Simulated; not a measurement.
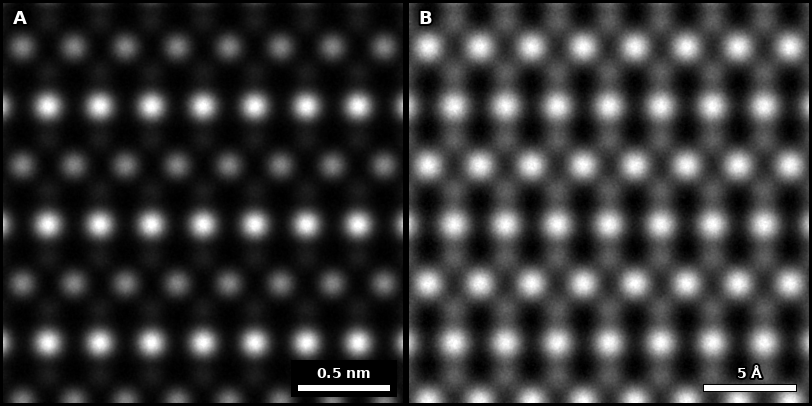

Two simulated images of the same area of BaMn2P2 (I4/mmm, No. 139) along [110], with a probe of 1.16 Å. One is incoherent Z contrast (Z^1.7 per atom), the other the projected potential of neutral atoms blurred by the probe (iDPC-like, thin sample). Brightness is counted from the darkest point of the image. Shot noise was added. Structure used: a calculation's input that goes back to an entry of the Crystallography Open Database (an earlier step may have relaxed or displaced it).

Which panel is which, and how can one tell?

A is the Z-contrast image and B the potential image. The columns of 1 P per repeat reach about 10 % of the brightest peak (1 Ba) in A but about 36 % in B, mainly since the potential grows much more slowly with atomic number.

Timing: the run behind this (5 atoms in its input) took 8.8 min on 2 threads (processor not recorded). The program was a development build.
